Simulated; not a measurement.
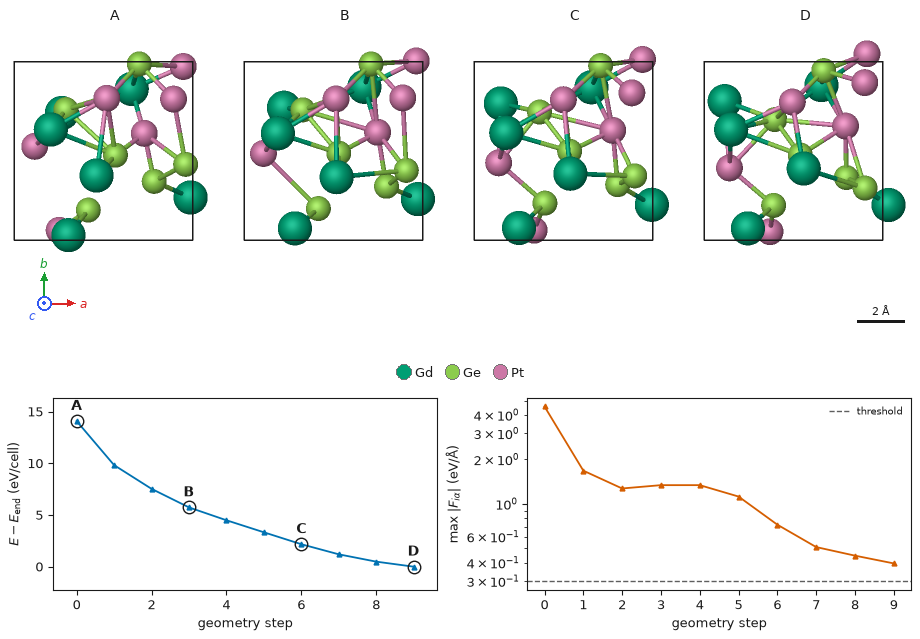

Frames of a relaxation of an amorphous cell of composition GdGePt (coarse preliminary run), marked on the history of the run. The picture is a ball-and-stick view of the cell of the calculation, seen along the c axis.

The calculation used an electronic-structure code, DFT PBE, scalar-relativistic, plane waves, PAW. Settings: plane-wave cutoff 420 eV; k-point mesh 1 × 1 × 1; occupations gaussian; smearing width 0.1 eV; collinear spin; atoms relaxed in a fixed cell; force threshold 0.3 eV/Å; at most 10 steps.

### What happens along the run?

The relaxation stopped without meeting its thresholds, so the last structure isn't shown to be converged. It used up its limit of 10 steps. Over 9 geometry steps the energy falls by 14.089 eV per cell of the calculation. The largest force component goes from 4.6 to 0.4 eV/Å. The largest move is that of a Gd atom, 1.27 Å along [−2 1 0]. By element the largest moves are Gd 1.27 Å, Pt 1.14 Å, Ge 1.13 Å. The lattice vectors keep their values. Some distances before and after: Ge–Pt 3.002 → 4.685 Å, Ge–Pt 4.347 → 2.830 Å, Gd–Pt 4.707 → 3.258 Å, Gd–Gd 4.722 → 3.402 Å. New near contacts form, among them: Gd–Ge (4.00 → 3.15 Å), Gd–Pt (3.69 → 2.87 Å), Gd–Pt (3.75 → 2.99 Å), Gd–Pt (3.90 → 3.00 Å). Among the angles between lasting bonds that change: Gd–Pt–Gd 127.4° → 69.1°, Gd–Ge–Gd 149.3° → 92.9°, Gd–Ge–Pt 116.4° → 62.2°. From step 0 to 3: a Gd atom moves most (0.51 Å), energy −8.354 eV per cell of the calculation. From step 3 to 6: a Gd atom moves most (0.59 Å), energy −3.563 eV per cell of the calculation. From step 6 to 9: a Ge atom moves most (0.55 Å), energy −2.173 eV per cell of the calculation.

| step | E − E(0), meV/atom | largest force component, eV/Å |
| --- | --- | --- |
| 0 | 0.00 | 4.5632 |
| 1 | -236.78 | 1.6795 |
| 2 | -364.28 | 1.2725 |
| 3 | -464.08 | 1.3400 |
| 4 | -533.20 | 1.3402 |
| 5 | -597.89 | 1.1220 |
| 6 | -662.02 | 0.7239 |
| 7 | -716.32 | 0.5108 |
| 8 | -755.69 | 0.4469 |
| 9 | -782.72 | 0.3960 |

Limits of the set-up: the periodic images lie only 7.6 Å apart, so the values are limited by the cell's size.

The PBE relaxation behind this (18 atoms in its input) lasted 41 s of wall time on 8 threads of Arm Neoverse V2, with a peak memory of 0.93 GiB. Launch command: `dft run input.yaml --threads 8 --pin off --max-ram 14336MiB --backend cpu --events-out ev --progress --plain --runs-dir out`. The host was shared, so the time is rough. The program was a development build.
